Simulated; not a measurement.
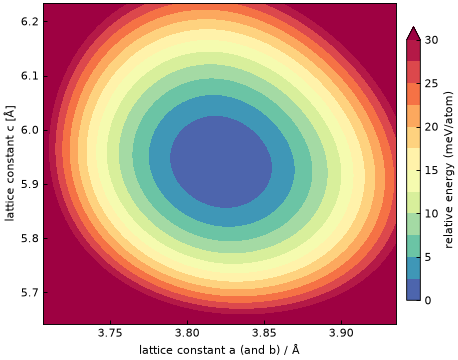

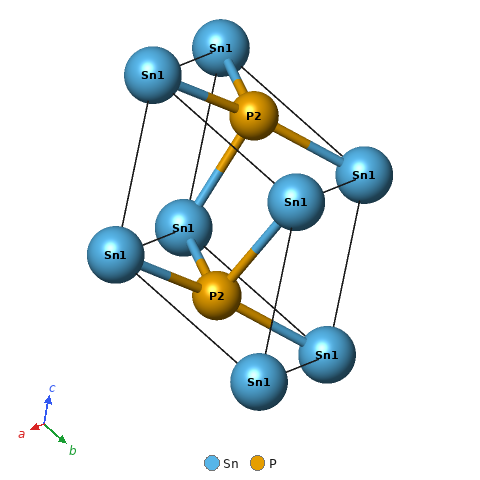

Energy landscape of SnP (I4mm, No. 107; 2 atoms in the cell). The energy is mapped over the lattice constants a and c of the conventional cell. Coordinates scanned: (1) lattice constant a (and b); (2) lattice constant c. Nothing is relaxed (fractional coordinates fixed). The scan uses a 5 × 5 grid. Points are written as (first, second). Energies are in meV/atom, from the lowest grid point. Theory: DFT PBEsol, scalar-relativistic, plane waves, PAW. Settings: cutoff 420 eV, k-mesh 16×16×16, gaussian smearing 0.15 eV, no spin polarisation.

The picture shows filled contours, one colour for all values above the top of the scale. Between grid points the surface is interpolated. The second picture is the structure at the lowest point

Where are the wells?

The lowest grid point is at (3.821 Å, 5.938 Å). It is the only kind of minimum in the scanned range. The highest grid point, (3.706 Å, 5.641 Å), lies 75.2 meV/atom above the lowest. Round the minimum the two coordinates are weakly coupled (coupling 0.10 in units of the two stiffnesses).

Grid values (meV/atom):

```
lattice constant c ↓, lattice constant a (and b) →  3.706  3.764  3.821  3.878  3.936
                                             6.234   51.6   29.5   24.5   34.1   55.9
                                             6.086   36.5   13.0    6.7   15.0   35.5
                                             5.938   32.5    7.7    0.0    6.8   25.7
                                             5.789   43.7   17.3    8.0   13.0   29.9
                                             5.641   75.2   46.8   35.3   37.7   51.4
```

The whole map (25 points run) took 8 min on 1 thread of Arm Neoverse V2, with other jobs on the host.
